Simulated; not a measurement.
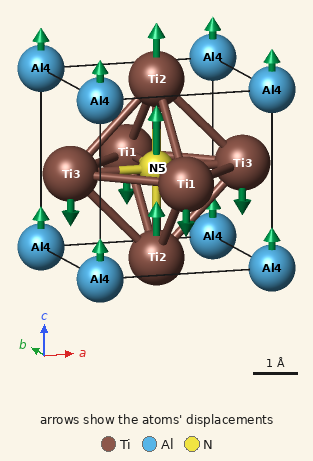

The lowest optical mode of solid Ti₃AlN, space group Pm-3m (No. 221), at the zone centre. The green arrows give the relative displacements of the atoms. A ball-and-stick model of the cell of the calculation, seen slightly off an axis.

These are results of DFT PBE, scalar-relativistic, plane waves, PAW, not measurements.

Input
```yaml
crystal:
  lattice:
    - [4.1308893501, 0.0, 0.0]
    - [0.0, 4.1308893501, 0.0]
    - [0.0, 0.0, 4.1308893501]
  atoms:
    - { symbol: Ti, position: [0.5, 0.0, 0.5] }
    - { symbol: Ti, position: [0.5, 0.5, 0.0] }
    - { symbol: Ti, position: [0.0, 0.5, 0.5] }
    - { symbol: Al, position: [0.0, 0.0, 0.0] }
    - { symbol: "N", position: [0.5, 0.5, 0.5] }
basis:
  ecutwfc: 420
kpoints:
  mp_grid: { grid: [10, 10, 10] }
hamiltonian:
  xc: pbe
scf:
  occupations: { method: fermi_dirac, width: 0.15 }
output:
  eigenvalues: true
phonons:
  method: dfpt
  eigenvectors: true
  qmesh: [2, 2, 2]
  temperatures: { t_max: 1000, t_step: 100 }
  qpath:
    path:
      - [[0.0, 0.0, 0.0], [0.0, 0.5, 0.0], [0.5, 0.5, 0.0], [0.0, 0.0, 0.0], [0.5, 0.5, 0.5], [0.0, 0.5, 0.0]]
      - [[0.5, 0.5, 0.5], [0.5, 0.5, 0.0]]
    npoints: 8
```

Run as
```bash
dft run input.yaml --threads 1 --pin off --max-ram 2560MiB --backend cpu --events-out ev --progress --plain --runs-dir out
```

The frequencies depend somewhat on the k-mesh and the smearing.

Is this crystal at a minimum with respect to the drawn distortion?

Yes: this softest mode has a real frequency, and so have all others here. That speaks for this wave vector alone: the rest of the zone isn't judged here. This is the T₁u mode (triply degenerate; one member of the set is drawn) at 197 cm⁻¹, the lowest optical level, infrared-active by symmetry. All motion is along c; the kinetic energy is shared as Ti 76 %, N 17 %, Al 7 %. In this calculation the crystal has no gap, so free carriers would screen its infrared response.

The PBE phonon run behind this needed 5.1 min of wall time on one thread of AMD EPYC 9R45 (Zen 5), with a peak memory of 1.5 GiB. The host was shared with other jobs. The program was a development build.
